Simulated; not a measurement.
**A series of single points on Al3GaN4**

System: Al3GaN4 (Pm, 8 atoms in the cell).
Method: DFT r2SCAN, scalar-relativistic, plane waves, PAW, no spin polarisation.

The 8 runs differ only in the geometry, by a shift of atoms along one path in a fixed cell. The shift s is measured from run 5: Al1 moves along the Cartesian direction (−0.81, 0.00, −0.58). The structure derives from a Materials Project entry.

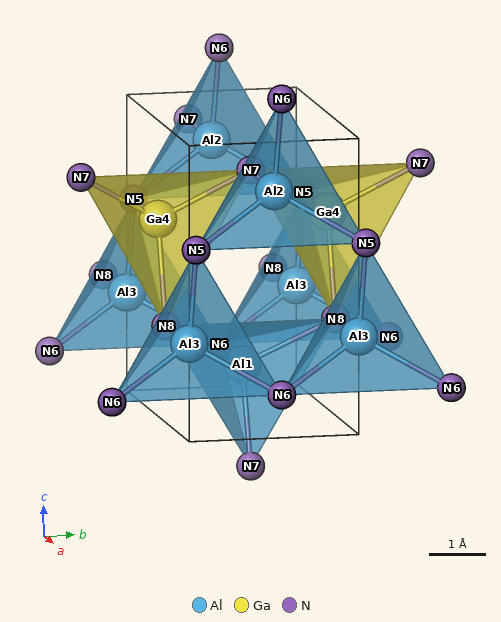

Figure 1. The structure of run 5 (polyhedral view of the cell of the calculation, seen slightly off an axis; polyhedra are completed across the faces of the cell; atoms are numbered from 1 in the order of the input). An atom can appear more than once, as a periodic image.

### Input of run 5
```yaml
crystal:
  lattice:
    - [5.0380821985, 0.0, 6.09633e-05]
    - [0.0, 3.1249488273, 0.0]
    - [-0.0032907418, 0.0, 5.4103929818]
  atoms:
    - { symbol: Al, position: [0.4921442477, 0.5, 0.1618811651] }
    - { symbol: Al, position: [0.0006683705, 0.5, 0.8349019374] }
    - { symbol: Al, position: [0.0010043255, 0.0, 0.3316444641] }
    - { symbol: Ga, position: [0.4994946875, 0.0, 0.666204464] }
    - { symbol: "N", position: [0.1107069781, 0.0, 0.6663170124] }
    - { symbol: "N", position: [0.12267559, 0.5, 0.1671322918] }
    - { symbol: "N", position: [0.6254135993, 0.5, 0.8406810063] }
    - { symbol: "N", position: [0.6234137866, 0.0, 0.3258647496] }
basis:
  ecutwfc: 500
kpoints:
  mp_grid: { grid: [6, 8, 4] }
hamiltonian:
  xc: r2scan
scf:
  occupations: { method: gaussian, width: 0.05 }
output:
  forces: true
  stress: true
  eigenvalues: true
```

Command:
```bash
dft run input.yaml --threads 2 --pin off --max-ram 5120MiB --backend cpu --events-out ev --progress --plain --runs-dir out
```

Run 4 differs from it as follows:
```diff
-    - { symbol: Al, position: [0.4921442477, 0.5, 0.1618811651] }
+    - { symbol: Al, position: [0.5082990773, 0.5, 0.1726289839] }
```

### Results, with one run withheld

```csv
run,shift s of Al1 (Å),"free energy per atom, from the lowest run given (meV)",pressure (GPa),gap on the mesh (eV),force along the path (eV/Å)
1,−0.2500,45.99,1.14,3.89,3.774
2,−0.2000,24.98,0.65,3.97,2.936
3,−0.1500,9.44,0.29,4.04,2.025
4,−0.1000,?,?,?,?
5,0.0000,0.00,0.11,4.10,−1.118
6,0.1000,28.89,0.85,3.85,−3.550
7,0.1250,41.00,1.16,3.75,−4.203
8,0.1500,55.18,1.52,3.64,−4.876
```

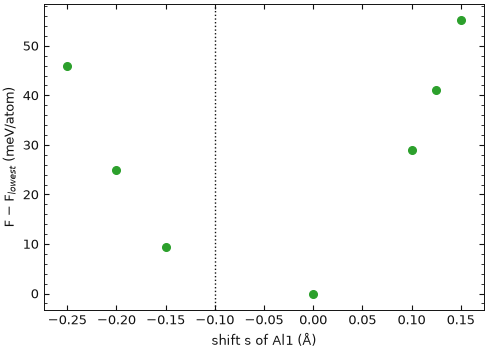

Figure 2. Free energy per atom of the runs given; the dotted line marks run 4.

Fit the runs given and predict run 4.

A cubic polynomial in the coordinate, fitted to the 7 runs given, misses them by at most 0.01 meV per atom. With x = s + 0.0321, it reads F = −3.0281 + 49.241 x + 1381.7 x² + 566.07 x³ (meV per atom). At run 4 it gives −0.18 meV per atom, and the run itself gives −0.19. The slope of the fit gives a force −dF/ds of 1.045 eV/Å along the path (summed over the atoms that move), and the printed forces give 1.044 eV/Å. The fit has its minimum at s = −0.0501 Å. The gap on the mesh lies between 3.64 eV (run 8) and 4.10 eV (run 4); run 4 has 4.10 eV. These are gaps of this functional on this mesh, which can miss the band edges; they aren't the measured gap.

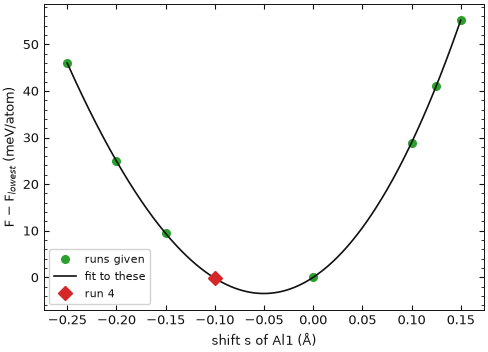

Figure 3. The fit and the withheld run.

### Output, shortened to warnings, some set-up lines, iterations and results (run 4)
```
Basis set: ecut = 500 eV, 2167 PW (Γ), exchange–correlation on 160×96×160 points (64 copies of the dense FFT grid, shifted against one another)
Symmetry: 2 space group operations
k-points: 70 of 192 (time reversal used)
Initial density: superposition of atomic densities (neutral atoms: chi_scale 0, normalization atom), corrected by the library's trained network
[...]
SCF iter   1: F=—  HF=-6961.542932 eV  |F-HF|=—  |Δ(HF+E_count)|=         —  Δρ=8.38e-3  dr2=4.43e-2  dr2_τ=5.63e-1  ethr=1.77e-3  ⟨swp⟩=6.6  Hψ=10542  notcnv=0  defer=22
SCF iter   2: F=—  HF=-6961.787127 eV  |F-HF|=—  |Δ(HF+E_count)|=   2.44e-1  Δρ=5.16e-3  dr2=1.81e-2  dr2_τ=3.52e-4  ethr=1.06e-4  ⟨swp⟩=2.4  Hψ=4446  notcnv=0  defer=232
SCF iter   3: F=—  HF=-6961.784721 eV  |F-HF|=—  |Δ(HF+E_count)|=   2.41e-3  Δρ=2.59e-3  dr2=2.80e-3  dr2_τ=2.93e-4  ethr=4.31e-5  ⟨swp⟩=2.0  Hψ=3316  notcnv=0  defer=162
SCF iter   4: F=—  HF=-6961.784017 eV  |F-HF|=—  |Δ(HF+E_count)|=   7.04e-4  Δρ=3.50e-4  dr2=8.24e-5  dr2_τ=3.51e-5  ethr=6.67e-6  ⟨swp⟩=2.6  Hψ=3469  notcnv=0  defer=162
SCF iter   5: F=—  HF=-6961.784029 eV  |F-HF|=—  |Δ(HF+E_count)|=   1.29e-5  Δρ=1.31e-4  dr2=1.23e-5  dr2_τ=1.10e-6  ethr=1.96e-7  ⟨swp⟩=3.0  Hψ=3354  notcnv=0  defer=162
SCF iter   6: F=—  HF=-6961.784033 eV  |F-HF|=—  |Δ(HF+E_count)|=   3.13e-6  Δρ=6.44e-5  dr2=3.57e-6  dr2_τ=6.37e-7  ethr=2.93e-8  ⟨swp⟩=2.0  Hψ=3248  notcnv=0  defer=162
SCF iter   7: F=—  HF=-6961.784032 eV  |F-HF|=—  |Δ(HF+E_count)|=   7.29e-7  Δρ=1.20e-5  dr2=1.07e-7  dr2_τ=7.97e-9  ethr=8.51e-9  ⟨swp⟩=2.0  Hψ=2795  notcnv=0  defer=162
SCF iter   8: F=-6961.784032 eV  HF=-6961.784032 eV  |F-HF|=7.46e-10  |Δ(HF+E_count)|=   2.54e-8  Δρ=3.58e-6  dr2=9.71e-9  dr2_τ=8.75e-10  ethr=2.38e-10  ⟨swp⟩=9.8  Hψ=8084  …
SCF 1 converged in 8 iterations: F = -6961.784032 eV  dr2 = 9.71e-9
SCF converged after 8 iterations
Free energy (F): -6961.784032 eV
Harris-Foulkes:  -6961.784032 eV  (|F-HF|=7.46e-10)
Internal energy: -6961.784032 eV  (E = F + TS)
E sigma→0 (E₀):  -6961.784032 eV
Fermi energy:    9.646704 eV
--- Per-component energies (eV) ---
  E_band       = 6.700288
  E_kinetic    = 729.100059
  E_local      = -3170.517195  (includes V_loc(G=0)·N_el)
  E_nonlocal   = 639.368205
  E_hartree    = 1403.071969
  E_xc         = -418.477232
  E_vxc        = -501.327066  (∫ρ·V_xc dr)
  E_paw        = -3944.824008  (= ΣΔE_a)
  E_vpaw       = -523.109135  (= ΣTr[D̂ρ^β])
  E_aug_tail   = 0.000026  (compensation charges beyond the density's cutoff)
  E_vtau       = 27.043808  (kinetic-family band-sum trace: ∫τ·v_τ [+ j·A + Jᵃ·Aᵃ] dr)
  E_ewald      = -2198.554204
  E_core_change = -0.951652  (= ΣΔE_core)
  E_smearing   = -0.000000  (= −TS)
  E_closure    = 0.000000  (closes the sum)
  Σ components = -6961.784032   (vs F -6961.784032, Δ=0.00e0)
--- Forces (eV/Å), atoms counted from 1 ---
  atom   1  Al    -0.78503800    -0.00000000    -0.69664533
  atom   2  Al     0.11723226     0.00000000     0.03689849
  atom   3  Al     0.24261661     0.00000000    -0.01941625
  atom   4  Ga    -0.06835989     0.00000000     0.22748489
  atom   5  N      0.01122060    -0.00000000    -0.04348168
  atom   6  N      0.19711801     0.00000000     0.09855026
  atom   7  N      0.03181369     0.00000000     0.11123592
  atom   8  N      0.25371401     0.00000000     0.28537296
  max |Σ_I F_I| component: 3.17e-4 eV/Å
--- Stress (GPa, compression-positive) ---
       -0.741864       0.000000       0.213681
        0.000000       1.001787       0.000000
        0.213774       0.000000      -0.052053
  P = ⅓ Tr σ = 0.0693 GPa (0.693 kbar)
```

Run times: 8 timed runs behind this (r2SCAN single point; inputs of 8 atoms) needed 6.1 to 6.6 s of wall time each (median 6.4 s), on 2 threads of AMD EPYC 9R45 (Zen 5). The hosts were shared, and the program was a development build.
